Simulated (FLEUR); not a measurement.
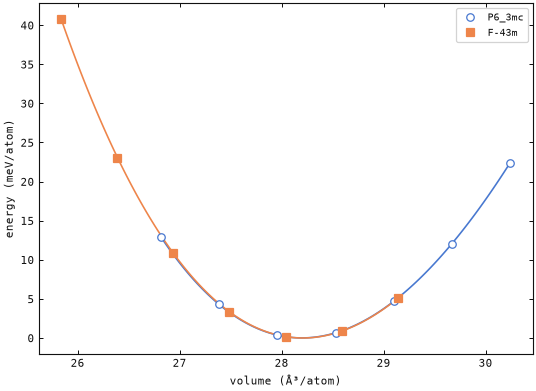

The picture above shows the energy against volume, with one curve for each structure, for InAs. Each energy curve has its own zero, so the curves don't rank the structures.

Computed with FLEUR MaX-R8.1 (later development tree): all-electron LAPW DFT, no spin polarisation; energies at scaled volumes of the given cell, shape and fractions fixed, counted from the fit's minimum, third-order Birch-Murnaghan fit. Level: PBEsol.

- occupations: Fermi–Dirac
- smearing width: 0.05 eV
- potentials: all electron

Settings that differ: P6_3mc: k mesh 7×7×4; F-43m: k mesh 8×8×8.

Give the values behind the plot as a table.

P6_3mc:
```json
{"volume (Å³/atom)": "26.82", "energy (meV/atom)": "12.92"}
{"volume (Å³/atom)": "27.39", "energy (meV/atom)": "4.28"}
{"volume (Å³/atom)": "27.96", "energy (meV/atom)": "0.34"}
{"volume (Å³/atom)": "28.53", "energy (meV/atom)": "0.68"}
{"volume (Å³/atom)": "29.10", "energy (meV/atom)": "4.68"}
{"volume (Å³/atom)": "29.67", "energy (meV/atom)": "12.04"}
{"volume (Å³/atom)": "30.24", "energy (meV/atom)": "22.39"}
```

F-43m:
```json
{"volume (Å³/atom)": "25.84", "energy (meV/atom)": "40.73"}
{"volume (Å³/atom)": "26.39", "energy (meV/atom)": "23.06"}
{"volume (Å³/atom)": "26.94", "energy (meV/atom)": "10.83"}
{"volume (Å³/atom)": "27.49", "energy (meV/atom)": "3.37"}
{"volume (Å³/atom)": "28.04", "energy (meV/atom)": "0.17"}
{"volume (Å³/atom)": "28.59", "energy (meV/atom)": "0.86"}
{"volume (Å³/atom)": "29.14", "energy (meV/atom)": "5.07"}
```

Limits of the calculation: the atomic fractions, and in a volume scan the shape, are frozen while scaling, which makes layered, chain and framework solids too stiff.
